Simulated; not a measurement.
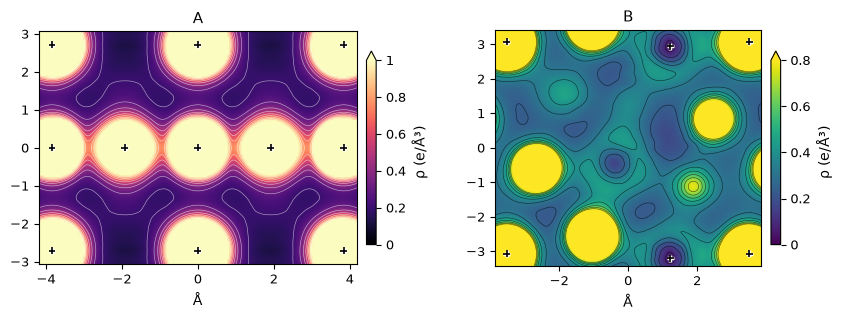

The valence charge density (pseudo) of 2 systems, each on a plane through atoms (crosses mark nuclei in the plane).

These are results of Kohn-Sham DFT of a periodic cell, PBE, built-in PAW, not measurements.

System 1: InNi3N, the (101) plane of the conventional cell. Space group Pm-3m; a cell that goes back to a database of computed crystals (as listed there, or changed since), not necessarily the ambient phase; computed pressure about 6 GPa in this cell; the program warned that a starting moment wasn't kept.

System 2: SiNi2, the (110) plane of the conventional cell. Space group Pnma; computed pressure about 7 GPa in this cell; the program warned that a starting moment wasn't kept; spin-polarised, but the moments vanished.

```
Ni Si
1.0
     4.89020    0.00000    0.00000
     0.00000    3.72000    0.00000
     0.00000    0.00000    7.03000
Ni Si
8 4
Direct
  0.32687 0.75000 0.93923
  0.67313 0.25000 0.06077
  0.17313 0.25000 0.43923
  0.82687 0.75000 0.56077
  0.45871 0.75000 0.29107
  0.54129 0.25000 0.70893
  0.04129 0.25000 0.79107
  0.95871 0.75000 0.20893
  0.79315 0.75000 0.88747
  0.20685 0.25000 0.11253
  0.70685 0.25000 0.38747
  0.29315 0.75000 0.61253
```

### Match each panel to its system.

Panel A is system 1, InNi3N: the plane holds In, Ni and N. Ni–N (1.92 Å): ρ at the midpoint is about 0.76 e/Å³. Panel B is system 2, SiNi2: the plane holds Ni and Si. Si–Ni (2.30 Å): the density is about 0.46 e/Å³ at the midpoint.

Wall-clock times: PBE single point (5 atoms), 56 s on 2 threads; PBE relaxation (12 atoms), 57 s on 4 threads. They ran on Arm Neoverse V1. Launch command of the longer: `dft run input.yaml --threads 4 --pin off --max-ram 11264MiB --backend cpu --events-out ev --progress --plain --runs-dir out`. Each time covers all that its run computed. The hosts were shared, and the program was a development build.
